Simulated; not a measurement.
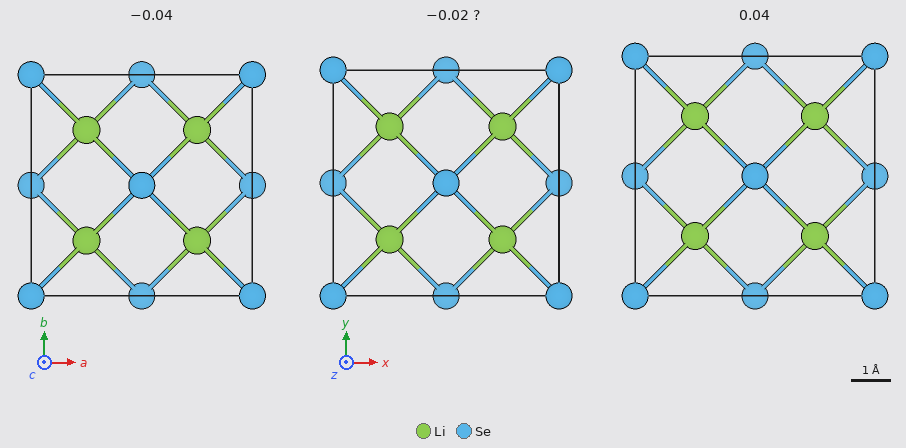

A scan of crystalline Li₂Se (Fm-3m): the cell is strained equally along x and y, with the atoms kept at their fractional coordinates. x, y and z are the Cartesian axes of the input. A ball-and-stick model of the conventional cell (4 times the calculation's cell), seen along the c axis. Lengths and directions refer to the drawn axes.

Theory: DFT r2SCAN, scalar-relativistic, plane waves, PAW. (plane-wave cutoff 500 eV; k-point mesh 8 × 8 × 8; occupations gaussian; smearing width 0.05 eV; no spin polarisation). Energies (free energies at the smearing named) are counted from the cell as listed in its source, which wasn't relaxed.

```json
{"strain": "−0.040", "ΔE (meV/atom)": "13.7"}
{"strain": "−0.030", "ΔE (meV/atom)": "6.9"}
{"strain": "−0.020", "ΔE (meV/atom)": "?"}
{"strain": "−0.010", "ΔE (meV/atom)": "0.2"}
{"strain": "0.000", "ΔE (meV/atom)": "0.0"}
{"strain": "0.010", "ΔE (meV/atom)": "1.7"}
{"strain": "0.020", "ΔE (meV/atom)": "5.3"}
{"strain": "0.030", "ΔE (meV/atom)": "10.5"}
{"strain": "0.035", "ΔE (meV/atom)": "13.8"}
{"strain": "0.040", "ΔE (meV/atom)": "17.4"}
```

Fill in the missing row.

A straight line between the two neighbours gives 3.6 meV/atom. A cubic through the four nearest rows (−0.040, −0.030, −0.010, 0.000) gives, with Lagrange weights, (−0.1667)(13.7) + (0.6667)(6.9) + (0.6667)(0.2) + (−0.1667)(0.0) = 2.4 meV/atom. The calculation gives 2.5 meV/atom, so the cubic is 0.1 meV/atom too low and the straight line 1.1 meV/atom too high, as the curve bends upwards here.

The whole profile:

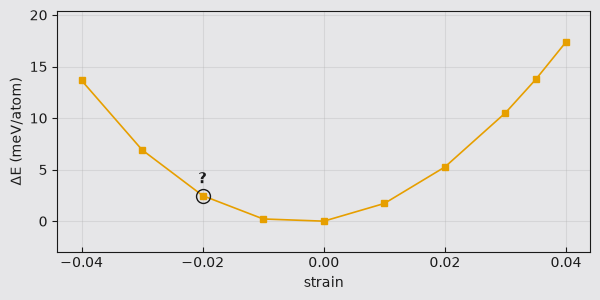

Run times: 10 of the runs behind this (r2SCAN single point; inputs of 3 atoms) needed 6 to 11 s of wall time each (median 9.2 s), on one thread of Arm Neoverse N1 or virtual AMD Turin (Zen 5). Launch command of the longest: `dft run input.yaml --threads 1 --pin off --max-ram 2560MiB --backend cpu --events-out ev --progress --plain --runs-dir out`. The hosts were shared with other jobs. The program was a development build.
